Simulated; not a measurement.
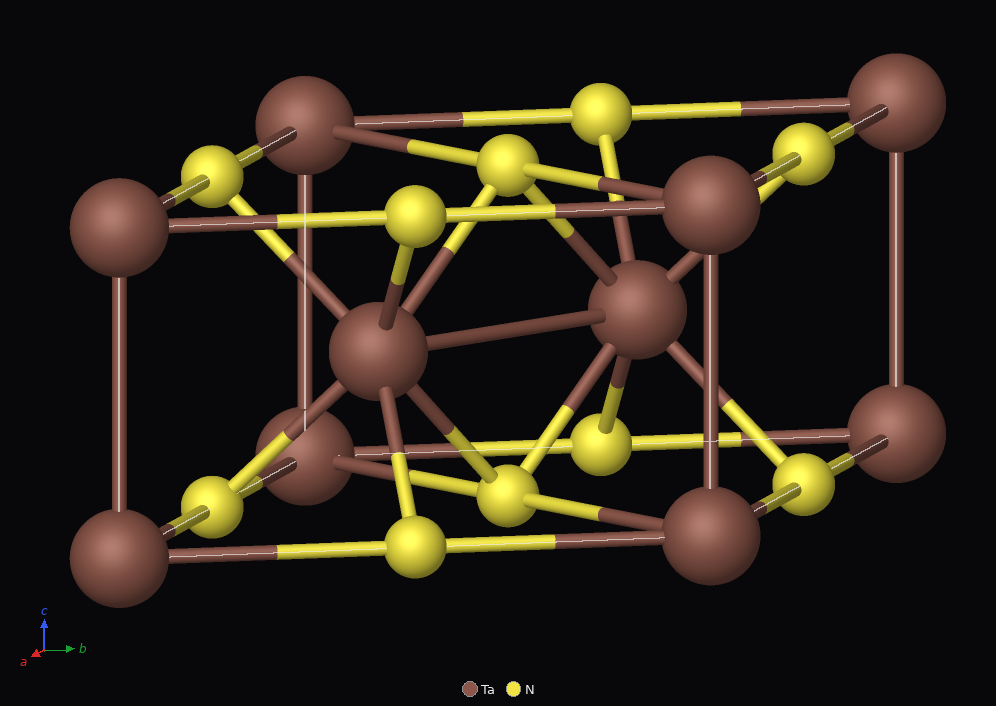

Ball-and-stick representation of a periodic structure, projected slightly off an axis. Lines trace the edges of the conventional unit cell.

The bonds drawn are N–Ta up to 2.66 Å, Ta–Ta up to 3.13 Å (cut-off distances).

> What is the chemical formula?

TaN. The cell holds 3 Ta, 3 N, counting shared atoms by their share.

> Which of the Bravais lattices applies?

Primitive hexagonal.

> Which space group describes the structure?

P6/mmm (No. 191), with Ta on 1a, Ta on 2d and N on 3f.

It derives from a structure as deposited in the Crystallography Open Database. Relaxation method: DFT PBE, scalar-relativistic, plane waves, PAW.

Time and hardware: a run of the PBE cell relaxation behind this took 32 s of wall time on one thread of Intel Xeon 6975P-C (Granite Rapids). Shared host; development build.
